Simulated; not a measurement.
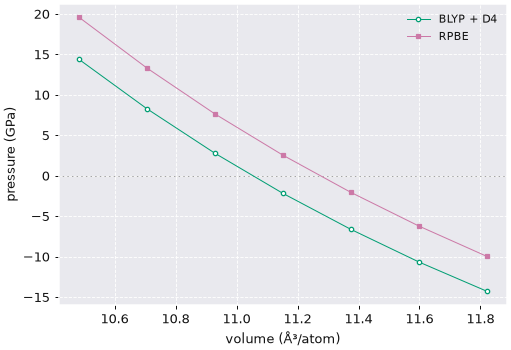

The picture above shows the pressure against volume, with one curve for each functional, for HfO₂ (space group Fm-3m).

Computed with an electronic-structure code: plane-wave DFT, no spin polarisation; energies at scaled volumes of the given cell, shape and fractions fixed, counted from the fit's minimum, third-order Birch-Murnaghan fit. All runs: no spin polarisation.

k mesh 9×9×9; occupations Fermi–Dirac; smearing width 0.05 eV; potentials built-in PAW; wave cutoff 420 eV; density cutoff 1680 eV.

Question: Order the curves by fitted equilibrium volume, smallest first.

Answer: BLYP + D4 11.053, RPBE 11.274 Å³/atom.

Question: Order the curves by fitted bulk modulus, smallest first.

Answer: RPBE 232.5, BLYP + D4 243.7 GPa.

Limits of the calculation: the functional was run on potentials made for another functional.

Time and hardware: 16 timed runs behind this (inputs of 3 atoms) took 0.44 to 4.1 s of wall time each (median 0.55 s), on 2 threads of AMD EPYC 9B45 (Zen 5). The hosts were shared, and the program was a development build.
